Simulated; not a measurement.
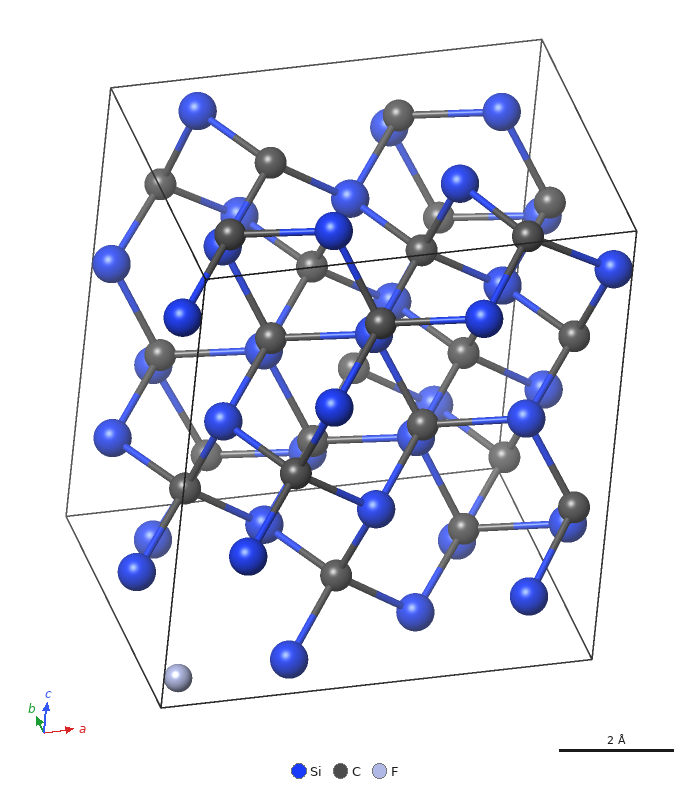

Ball-and-stick model, viewed from a general direction. The parallelepiped is the simulation cell. Cell: a = 7.999 Å, b = 7.999 Å, c = 7.999 Å, α = 84.05°, β = 84.05°, γ = 84.05°.

Chemical formula Si$_{24}$C$_{24}$F. Space group: R3 (No. 146). Lattice: rhombohedral (trigonal R). With Z = 1, the cell contains 24 Si, 24 C, 1 F. About every C there are four Si in a tetrahedral arrangement at about 1.8 to 2.0 Å. The F atoms are each bonded to three Si in a trigonal pyramidal arrangement at about 1.9 Å. With all contacts inside bonding distance counted, the coordination numbers are Si 4 to 5 (mean 4.1). The bonds build a three-dimensional framework.

The initial geometry was a structure listed in the Materials Project, repeated into a supercell with a point defect put in. The atoms were relaxed in a fixed cell with DFT PBE, scalar-relativistic, plane waves, PAW.

Run time: a run of the PBE relaxation behind this (49 atoms in its input) took 26 s (wall time) on 4 threads of Arm Neoverse V1, with a peak memory of 1 GiB. The host was shared, and the program was a development build.
